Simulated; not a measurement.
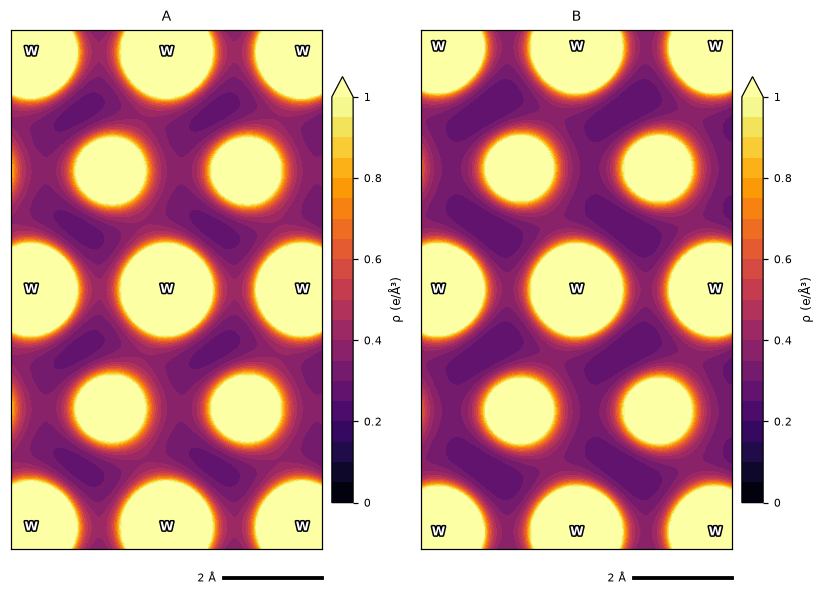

W. The valence electron density of two cells that differ in size, on the (010) plane of each (indices in the axes of the calculation cell), at one length scale and on one colour scale: B has 16.8 Å³ an atom and A 15.8.

The calculation used an electronic-structure code, Kohn-Sham DFT of a periodic cell, PBEsol, built-in PAW.

In a PAW calculation such maps are meaningful between the atoms, not at the nuclei.

The larger cell:

```xyz
4
Lattice="2.8097 0.0000 0.0000 0.0000 4.8639 0.0000 0.0000 0.0000 4.9237" Properties=species:S:1:pos:R:3 pbc="T T T"
W     2.2285    4.5567    3.6928
W     0.5811    2.1247    3.6928
W     0.5811    0.3072    1.2309
W     2.2285    2.7391    1.2309
```

The smaller cell: a = 2.752 Å, b = 4.765 Å, c = 4.823 Å, α = 90.00°, β = 90.00°, γ = 90.00°.

> What does the compression do to the bonding and the properties?

From the larger cell to the smaller, one W–W contact goes from 2.81 to 2.75 Å, and the density at its midpoint from 0.38 to 0.41 e/Å³; the pressure goes from −11 to 7 GPa.

Run times: of two timed runs behind this (PBEsol single point; inputs of 4 atoms), the shorter took 5.8 s of wall time and the longer 6.1 s, on one thread of Intel Xeon at 2.3 GHz. The hosts were shared with other jobs. The program was a development build.
